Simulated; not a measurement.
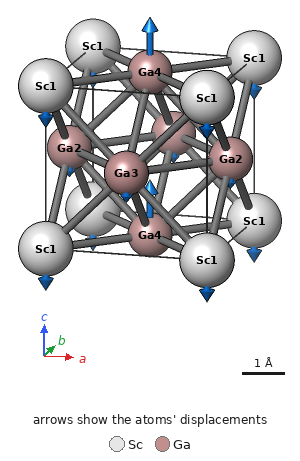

One vibrational mode of solid ScGa$_{3}$ at the zone centre. The blue arrows are the displacements of the atoms (eigenvector over the root of the mass), of arbitrary overall length and sign. The picture is a ball-and-stick view of the cell of the calculation, seen slightly off an axis.

Level of theory: DFT LDA, scalar-relativistic, plane waves, PAW.

The input:
```yaml
crystal:
  lattice:
    - [3.9990820167, 0.0, 0.0]
    - [0.0, 3.9990820167, 0.0]
    - [0.0, 0.0, 3.9990820167]
  atoms:
    - { symbol: Sc, position: [0.0, 0.0, 0.0] }
    - { symbol: Ga, position: [0.0, 0.5, 0.5] }
    - { symbol: Ga, position: [0.5, 0.0, 0.5] }
    - { symbol: Ga, position: [0.5, 0.5, 0.0] }
basis:
  ecutwfc: 420
kpoints:
  mp_grid: { grid: [10, 10, 10] }
hamiltonian:
  xc: lda
scf:
  occupations: { method: fermi_dirac, width: 0.15 }
output:
  eigenvalues: true
phonons:
  method: dfpt
  eigenvectors: true
```

Run as
```bash
dft run input.yaml --threads 1 --pin off --max-ram 3072MiB --backend cpu --events-out ev --progress --plain --runs-dir out
```

The frequencies depend somewhat on the k-mesh and the smearing.

What mode is this, and where does it lie in the spectrum?

This is the T₁u mode (triply degenerate; one member of the set is drawn) at 4.08 THz, the lowest optical level, infrared-active by symmetry. All motion is along c; the kinetic energy is shared as Ga 86 %, Sc 14 %. In this calculation the crystal has no gap, so free carriers would screen its infrared response.

Timing: a run of the LDA phonon calculation behind this took 3 min on one thread of Arm Neoverse V2, with a peak memory of 1.7 GiB. The host was shared, so the time is rough. The program was a development build.
